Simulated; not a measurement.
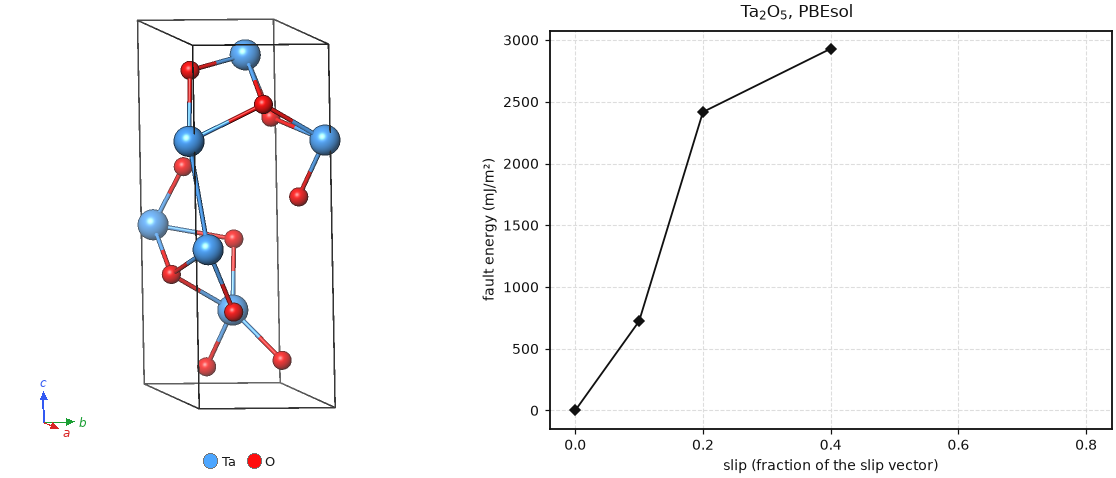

The plot gives the computed fault energy against slip for Ta₂O₅, space group C2 (No. 5). The cell is drawn beside the plot.

Starting cell:
```yaml
crystal:
  lattice:
    - [-2.96215, 2.53804, -0.01669]
    - [-2.96215, -2.53804, -0.01669]
    - [0.56667, 0.00000, 10.20793]
  atoms:
    - { symbol: Ta, position: [0.91491, 0.99515, 0.73007] }
    - { symbol: Ta, position: [0.41491, 0.49515, 0.23007] }
    - { symbol: Ta, position: [0.50485, 0.58509, 0.93783] }
    - { symbol: Ta, position: [0.00485, 0.08509, 0.43783] }
    - { symbol: O, position: [0.69255, 0.10158, 0.90969] }
    - { symbol: O, position: [0.19255, 0.60158, 0.40969] }
    - { symbol: O, position: [0.23689, 0.36621, 0.06211] }
    - { symbol: O, position: [0.73689, 0.86621, 0.56211] }
    - { symbol: O, position: [0.97760, 0.52240, 0.83395] }
    - { symbol: O, position: [0.47760, 0.02240, 0.33395] }
    - { symbol: O, position: [0.13379, 0.26311, 0.60579] }
    - { symbol: O, position: [0.63379, 0.76311, 0.10579] }
    - { symbol: O, position: [0.39842, 0.80745, 0.75821] }
    - { symbol: O, position: [0.89842, 0.30745, 0.25821] }
```

Computed with an electronic-structure code: rigid slide of a crystal across a plane by tilting cell vector c, one fault a cell, unrelaxed, by plane-wave density functional theory with PAW datasets, free energies less that of the undisturbed cell; scalar-relativistic. Level: PBEsol, no spin polarisation.

- wave cutoff: 420 eV
- k mesh: 7×7×3
- occupations: Gaussian
- smearing width: 0.05 eV
- k shift: (0, 0, 0) (mesh steps)
- start: relaxed
- height of the cut: 0 (fraction of cell vector c)
- slip vector: (0, 1) (multiples of cell vectors a and b)

The points at slip 0.6 and 0.8 are left out of the plot. What values does the calculation give there?

```csv
slip (fraction of the slip vector),fault energy (mJ/m²)
0.6,1309.5
0.8,1314.2
```

Keep in mind: odd k mesh can miss points on the zone edge.

Time and hardware: 6 of the runs behind this (PBEsol single point; inputs of 14 atoms) took 23 to 33 s of wall time each (median 28 s), on 2 threads of Intel Xeon Platinum 8488C (Sapphire Rapids). Launch command: `dft run input.yaml --threads 2 --pin off --max-ram 5120MiB --backend cpu --events-out ev --progress --plain --runs-dir out`. The hosts were shared, and the program was a development build.
